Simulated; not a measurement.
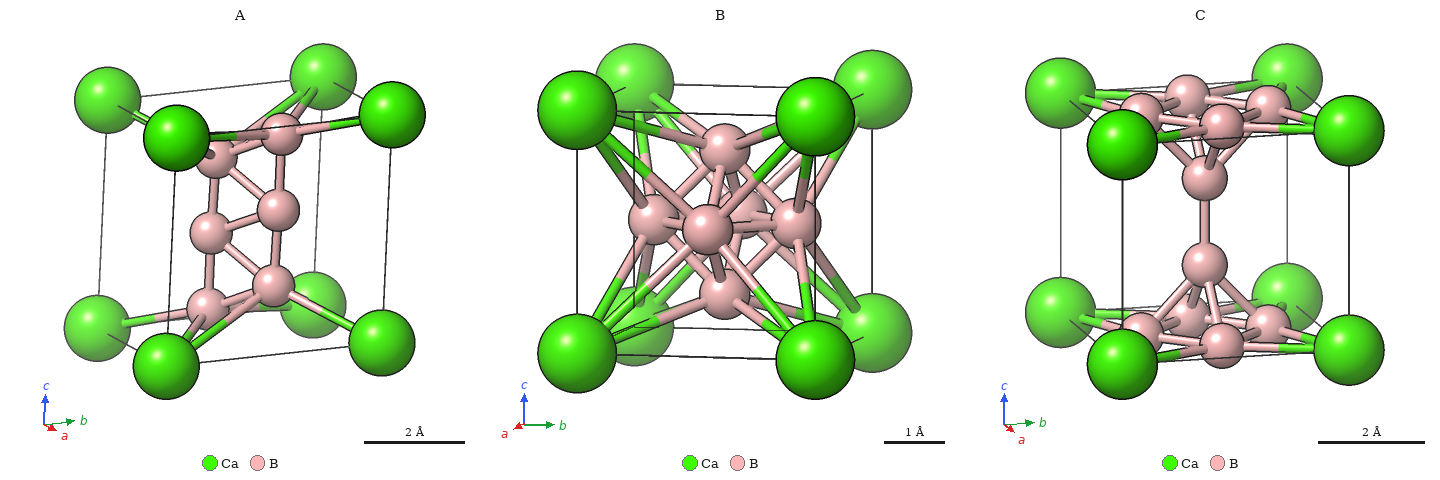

Three structures of CaB$_{6}$, each relaxed to rest (conventional cells in solid outline, small ones repeated, each panel with its own scale). Method: DFT PBE, scalar-relativistic, plane waves, PAW, without spin polarisation.

### Name the structure in each panel.

A: 7 atoms a cell on a primitive triclinic lattice, P-1; B: CaB₆ type, Pm-3m; C: 7 atoms a cell on a primitive tetragonal lattice, P4/mmm.

### Rank them by energy, lowest first.

B, then C (+384 meV/atom) and A (+525 meV/atom), energies at zero smearing.

### Collect the results in a table.

| panel | structure | E − E(lowest) (meV/atom) | volume (Å³/atom) | gap (eV) |
| --- | --- | --- | --- | --- |
| B | Pm-3m | 0 | 10.2 | metal |
| C | P4/mmm | 384 | 12.1 | 1.33 |
| A | P-1 | 525 | 12.8 | metal |

Some of these may be structure types tried for this composition rather than known phases, and the most stable form need not be among them. Gaps are taken on the k-mesh, the band path or extra points of each run.

Wall-clock times with 7 atoms in the input: PBE single point, 22 s on 2 threads; PBE cell relaxation (2 runs), 71 s to 9.5 min each on one thread. They ran on various Arm Neoverse and Intel Xeon processors. The times give a sense of scale, and aren't a controlled comparison. The hosts were shared, and the program was a development build.
